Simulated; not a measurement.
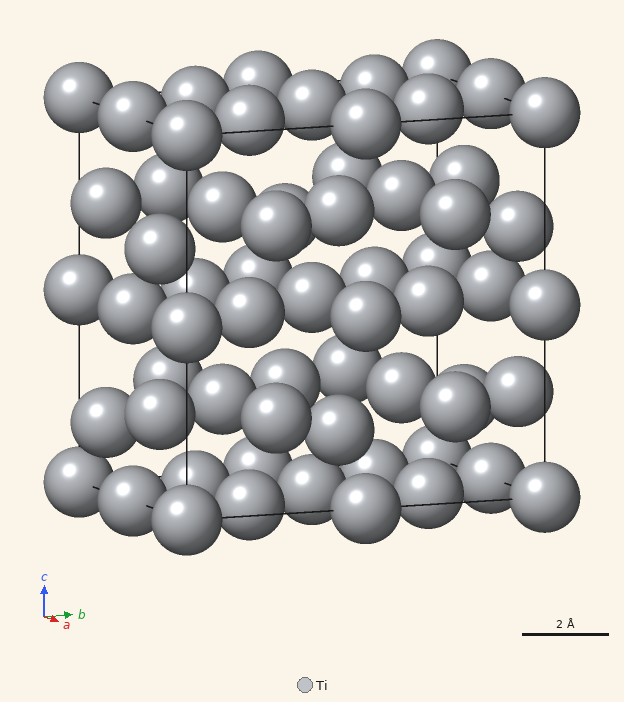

Figure 1. The input geometry (spheres-only view of the cell 4 times as large as that of the calculation, set on its symmetry axes, seen slightly off an axis). An atom can appear more than once, as a periodic image.

**Single-point calculation, with input and output: Ti**

System: Ti (8 atoms in the cell).
Method: DFT PBEsol, scalar-relativistic, plane waves, PAW, no spin polarisation.

The structure derives from an entry of the Crystallography Open Database. It belongs to a series of runs on one base structure; here: atom 1 (Ti) moved by (-0.450, -0.450) A along y and z. Figures and captions count atoms from 1; the log counts them from 0 in places.

**Log**
```
Engine: dft, x86_64-unknown-linux-gnu
Pseudopotentials: kind: paw
Pseudopotential: Ti, paw, valence charge 12, recommended cutoff 420 eV (normal), Ti.paw
Functional definition: PBEsol
  exchange = pbesol_x
  correlation = pbesol_c
Crystal: 8 atoms, lattice volume = 132.333 Å³
Basis set: ecut = 420 eV, 2587 PW (Γ), exchange–correlation on 80×80×80 points (8 copies of the dense FFT grid, shifted against one another)
Bands: 58, of which v1, the nominal top of the filled ones, is band 48 counted from 1 (47 counted from 0)
Symmetry: 4 space group operations
Space group: Fmm2 (ITA 42), of the structure as read, at distance tolerance 5.1e-5 Å
k-points: 428 of 2744 (time reversal used)
Non-local potential: Ti, projectors of the file, l = 0: 3, l = 1: 2, l = 2: 3, l = 3: 1
PAW form: soft (Blöchl's): semilocal exchange-correlation on the pseudo side does not see the compensation charge
PAW frozen core: Ti, regenerated for the run's functional, and the local potential with it (the file was generated under x = pbe(κ = 0.804, μ = 0.2195149727645171), c = pbe(β = 0.06672455060314922))
PAW one-centre angular grid: Ti, 590 points (default); XC on 64 Gauss nodes
Initial density: superposition of atomic densities (neutral atoms: chi_scale 0, normalization atom), corrected by the library's trained network
Initial wavefunctions: pseudopotential atomic-orbital guess
Functional: x = pbesol(κ = 0.804, μ = 0.12345679012345678), c = pbesol(β = 0.046)
SCF iter   1: F=—  HF=-19789.625358 eV  |F-HF|=—  |Δ(HF+E_count)|=         —  Δρ=1.06e-2  dr2=2.20e-1  ethr=1.77e-3  ⟨swp⟩=5.7  Hψ=99912  notcnv=0
preconditioner: auto → Kerker (q_TF=auto, 2.586 Å⁻¹)  [metal: Δε(μ)=0.000 eV  Ē_g=2.386 eV  σ=0.150 eV  W_gap=0.00  n_scr=42 (ndim 8)  ℏωp=18.3 eV  f_vac=0.000  D(μ)=14.95/eV (n_scr^D=200)]
SCF iter   2: F=—  HF=-19789.600425 eV  |F-HF|=—  |Δ(HF+E_count)|=   2.49e-2  Δρ=4.74e-3  dr2=3.85e-2  ethr=2.30e-4  ⟨swp⟩=1.1  Hψ=28811  notcnv=0  defer=4
SCF iter   3: F=—  HF=-19789.595362 eV  |F-HF|=—  |Δ(HF+E_count)|=   5.06e-3  Δρ=1.13e-3  dr2=1.97e-3  ethr=4.01e-5  ⟨swp⟩=2.0  Hψ=30389  notcnv=0  defer=4
SCF iter   4: F=—  HF=-19789.595124 eV  |F-HF|=—  |Δ(HF+E_count)|=   2.37e-4  Δρ=4.45e-4  dr2=3.14e-4  ethr=2.05e-6  ⟨swp⟩=2.0  Hψ=30837  notcnv=0  defer=4
SCF iter   5: F=—  HF=-19789.595064 eV  |F-HF|=—  |Δ(HF+E_count)|=   6.00e-5  Δρ=9.80e-5  dr2=1.94e-5  ethr=3.27e-7  ⟨swp⟩=2.0  Hψ=31617  notcnv=0  defer=4
SCF iter   6: F=—  HF=-19789.595064 eV  |F-HF|=—  |Δ(HF+E_count)|=   4.54e-7  Δρ=2.60e-5  dr2=1.03e-6  ethr=2.02e-8  ⟨swp⟩=2.0  Hψ=30406  notcnv=0  defer=50
SCF iter   7: F=-19789.595064 eV  HF=-19789.595064 eV  |F-HF|=6.05e-8  |Δ(HF+E_count)|=   1.58e-7  Δρ=7.36e-6  dr2=9.77e-8  ethr=1.04e-10  ⟨swp⟩=13.3  Hψ=154328  notcnv=0
SCF 1 converged in 7 iterations: F = -19789.595064 eV  dr2 = 9.77e-8
  greatest PAW one-centre occupation: 0.999 electrons in one spin orbital (limit 2), on the Ti atom at site 2 (counted from 0), in its partial waves of l = 0
```

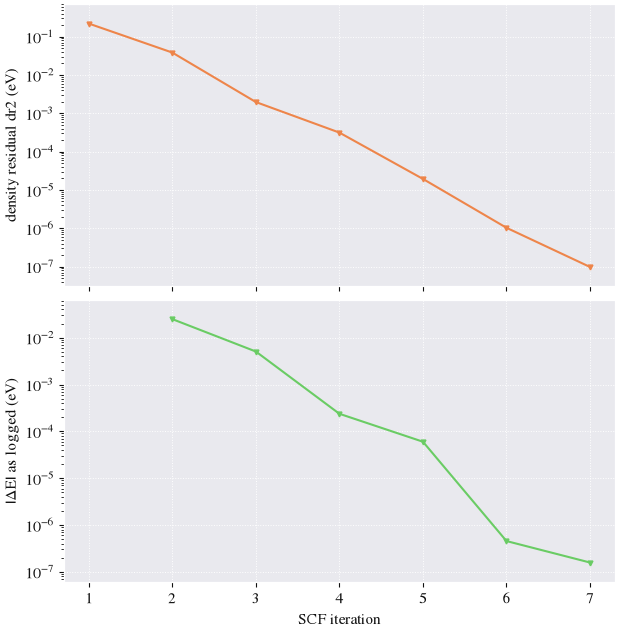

Figure 2. Convergence of the self-consistent field: density residual dr2 and size of the energy change against the SCF iteration. The residual falls at every step.

```
SCF converged after 7 iterations
Free energy (F): -19789.595064 eV
Harris-Foulkes:  -19789.595064 eV  (|F-HF|=6.05e-8)
Internal energy: -19789.425089 eV  (E = F + TS)
E sigma→0 (E₀):  -19789.510076 eV
Entropy (-TS):   -0.169975 eV (-21.247 meV/atom)
Fermi energy:    13.749480 eV
--- Per-component energies (eV) ---
  E_band       = -1179.204978
  E_kinetic    = 2194.587144
  E_local      = -6484.241552  (includes V_loc(G=0)·N_el)
  E_nonlocal   = 80.890275
  E_hartree    = 2688.961858
  E_xc         = -776.905686
  E_vxc        = -976.506359  (∫ρ·V_xc dr)
  E_paw        = -8184.687566  (= ΣΔE_a)
  E_vpaw       = -1371.862243  (= ΣTr[D̂ρ^β])
  E_aug_tail   = 0.000943  (compensation charges beyond the density's cutoff)
  E_ewald      = -9309.145580
  E_core_change = 1.115074  (= ΣΔE_core)
  E_smearing   = -0.169975  (= −TS)
  E_closure    = -0.000000  (closes the sum)
  Σ components = -19789.595064   (vs F -19789.595064, Δ=0.00e0)
--- Forces (eV/Å), atoms counted from 1 ---
  atom   1  Ti     0.00000000     2.16278756     2.16278756
  atom   2  Ti     0.00000000    -0.19587894    -0.19587894
  atom   3  Ti     0.00000000    -0.19587894    -0.19587894
  atom   4  Ti     0.00000000     0.23311943     0.23311943
  atom   5  Ti    -1.10944032    -1.01298950    -1.01298950
  atom   6  Ti     0.00000000    -0.08692684     0.10868160
  atom   7  Ti     0.00000000     0.10868160    -0.08692684
  atom   8  Ti     1.10944032    -1.01298950    -1.01298950
  max |Σ_I F_I| component: 7.51e-5 eV/Å
--- Stress (GPa, compression-positive) ---
        3.520724       0.000000      -0.000000
        0.000000       1.119620       1.423949
       -0.000000       1.423949       1.119620
  P = ⅓ Tr σ = 1.9200 GPa (19.200 kbar)
--- Band table (eV; the first three rows and the last of 428) ---
  k-point 0: bands = ["-42.4640", "-42.3676", "-42.3236", "-42.2719", "-42.2354", "-42.2063", "-42.1885", "-41.9005", "-19.3968", "-19.3490", "-19.1545", "-19.1352", "-19.1341", "-19.1329", "-18.9662", "-18.9241", "-18.8324", "-18.7415", "-18.5973", "-18.5888", "-18.5562", "-18.5327", "-18.5034", "-18.3744", "-18.3719", "-18.3236", "-18.3112", "-18.3101", "-18.2796", "-18.2418", "-17.9446", "-17.9282", "7.7929", "11.0600", "11.0811", "11.1431", "11.1853", "11.3223", "11.3646", "11.4821", "11.5912", "13.0700", "13.1257", "13.1583", "13.4008", "13.4257", "13.4469", "14.3108", "14.5890", "14.7507", "14.8902", "14.9467", "15.1238", "15.2700", "15.2955", "15.5543", "16.3155", "16.3186"]
  k-point 1: bands = ["-42.4622", "-42.3676", "-42.3243", "-42.2721", "-42.2354", "-42.2063", "-42.1892", "-41.9008", "-19.3940", "-19.3453", "-19.1503", "-19.1286", "-19.1283", "-19.1253", "-18.9642", "-18.9181", "-18.8354", "-18.7414", "-18.6020", "-18.5880", "-18.5579", "-18.5349", "-18.5073", "-18.3803", "-18.3782", "-18.3275", "-18.3176", "-18.3124", "-18.2794", "-18.2406", "-17.9474", "-17.9295", "7.8386", "11.0582", "11.1068", "11.1673", "11.2158", "11.3444", "11.3870", "11.5057", "11.6137", "13.0978", "13.1340", "13.1680", "13.4130", "13.4266", "13.4608", "14.3333", "14.5296", "14.6950", "14.8366", "14.8472", "15.0208", "15.2095", "15.2206", "15.4745", "16.2487", "16.2911"]
  k-point 2: bands = ["-42.4570", "-42.3677", "-42.3267", "-42.2725", "-42.2354", "-42.2063", "-42.1911", "-41.9016", "-19.3861", "-19.3347", "-19.1391", "-19.1141", "-19.1095", "-19.0994", "-18.9584", "-18.9006", "-18.8440", "-18.7410", "-18.6164", "-18.5872", "-18.5636", "-18.5396", "-18.5200", "-18.4052", "-18.3874", "-18.3389", "-18.3355", "-18.3184", "-18.2792", "-18.2373", "-17.9553", "-17.9329", "7.9745", "11.0398", "11.1825", "11.2381", "11.3010", "11.4136", "11.4529", "11.5765", "11.6813", "13.1556", "13.1751", "13.1949", "13.4262", "13.4484", "13.5051", "14.3402", "14.3846", "14.5337", "14.5704", "14.7144", "14.7923", "15.0098", "15.1051", "15.2980", "16.0959", "16.2270"]
  k-point 427: bands = ["-42.3809", "-42.3690", "-42.3260", "-42.2901", "-42.2490", "-42.2335", "-42.2055", "-41.9080", "-19.2640", "-19.2389", "-18.8481", "-18.8330", "-18.8054", "-18.7933", "-18.7655", "-18.7504", "-18.7410", "-18.7209", "-18.7189", "-18.6849", "-18.6720", "-18.6572", "-18.6116", "-18.5930", "-18.5875", "-18.5732", "-18.5701", "-18.5526", "-18.5409", "-18.2691", "-17.9890", "-17.9760", "11.0814", "11.1215", "11.1423", "11.1717", "11.2091", "11.2629", "12.5837", "12.6604", "12.9662", "13.0509", "13.2409", "13.3396", "13.3728", "13.3959", "13.6552", "13.7433", "13.8687", "13.8709", "14.3150", "14.8037", "14.9681", "15.0075", "15.0472", "15.0892", "15.0969", "15.1040"]
```

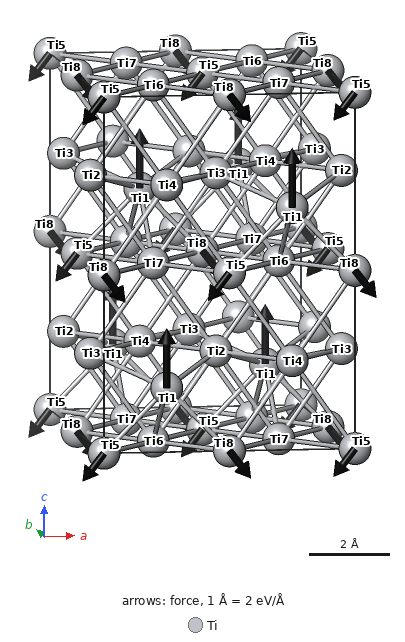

Figure 3. Forces on the atoms as black arrows (ball-and-stick view of the cell 4 times as large as that of the calculation, set on its symmetry axes, seen at an oblique angle; atoms are numbered from 1 in the order of the input); the smallest are left out. The largest act on Ti1 (3.06 eV/Å); Ti5, Ti8 (1.81 eV/Å). The geometry is not a stationary point of this energy.

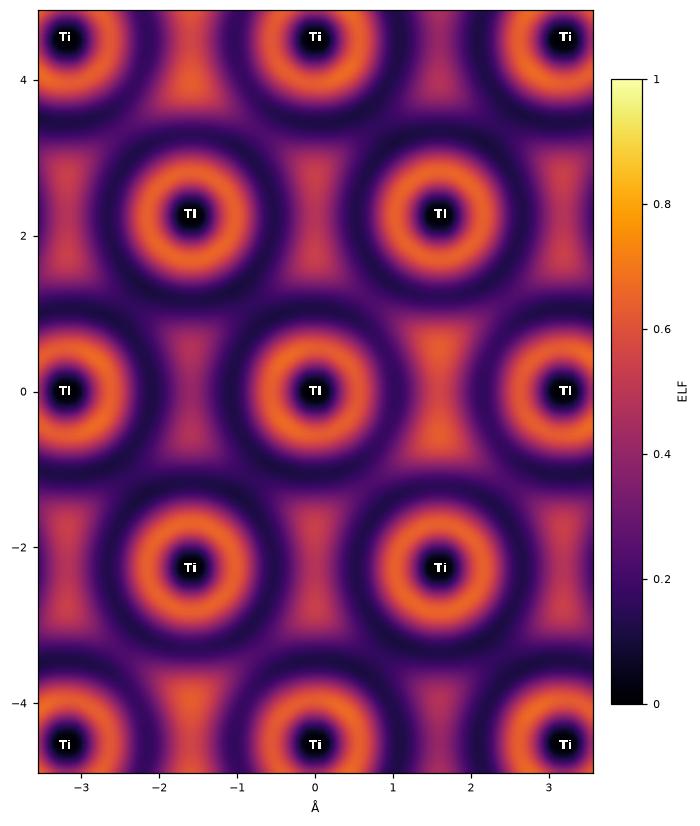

Figure 4. Electron localisation function on the (001) plane of the conventional cell. 5. The strong features right at Ti lie inside the PAW spheres (semicore, d or f shells) and say nothing about bonding. The plotted fields are those of the smooth pseudo-waves, so they aren't physical inside the PAW spheres.

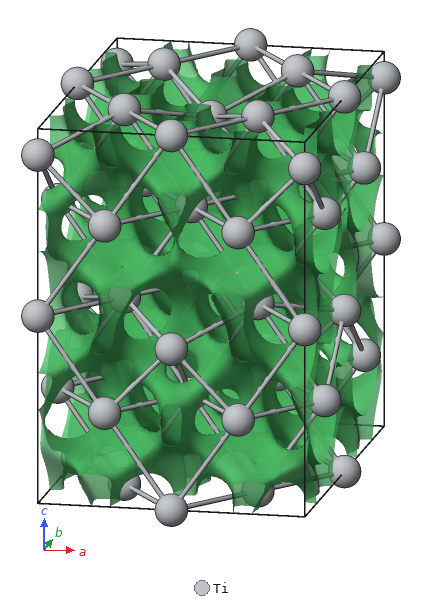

Figure 5. Isosurface of the ELF at 0.4 (green), seen at an oblique angle. Core shells and regions of very low density are left out. Sticks mark near contacts. The outline is the cell set on symmetry axes. Along the contacts the grid gives the following. Ti–Ti (2.29 Å): the ELF is about 0.05 at the midpoint; no localised pair between them.

The run was set up as follows.

**The input**
```yaml
crystal:
  lattice:
    - [3.2102321259, 3.2102321259, -3.2102321259]
    - [3.2102321259, -3.2102321259, 3.2102321259]
    - [-3.2102321259, -3.2102321259, -3.2102321259]
  atoms:
    - { symbol: Ti, position: [0.0700883896, 0.0700883896, 0.6401767792] }
    - { symbol: Ti, position: [0.5, 0.0, 0.5] }
    - { symbol: Ti, position: [0.0, 0.5, 0.5] }
    - { symbol: Ti, position: [0.5, 0.5, 0.5] }
    - { symbol: Ti, position: [0.0, 0.0, 0.0] }
    - { symbol: Ti, position: [0.5, 0.0, 0.0] }
    - { symbol: Ti, position: [0.0, 0.5, 0.0] }
    - { symbol: Ti, position: [0.5, 0.5, 0.0] }
basis:
  ecutwfc: 420
kpoints:
  mp_grid: { grid: [14, 14, 14] }
hamiltonian:
  xc: pbesol
scf:
  occupations: { method: gaussian, width: 0.15 }
output:
  forces: true
  stress: true
  eigenvalues: true
  write_density: true
  write_potential: true
  elf: true
  volumetric_format: npy
```

Run as:
```bash
dft run input.yaml --threads 2 --pin off --max-ram 5120MiB --backend cpu --events-out ev --progress --plain --runs-dir out
```

**Summary**

| quantity | value |
| --- | --- |
| outcome | converged |
| space group (tolerance 0.01 Å) | Fmm2 (42) |
| electrons treated | 96 |
| free energy | −19789.5951 eV |
| Fermi energy | 13.749 eV |
| gap on the k-point mesh | none (metallic) |
| pressure | 1.92 GPa |
| largest force (length of the vector) | 3.059 eV/Å |
| hardware | 2 threads of Oxide Virtual Turin-like (Zen 5), 32 GiB of memory available, shared host |
| wall time | 1.8 min (CPU time 3.5 min) |
| peak memory | 2.2 GiB |
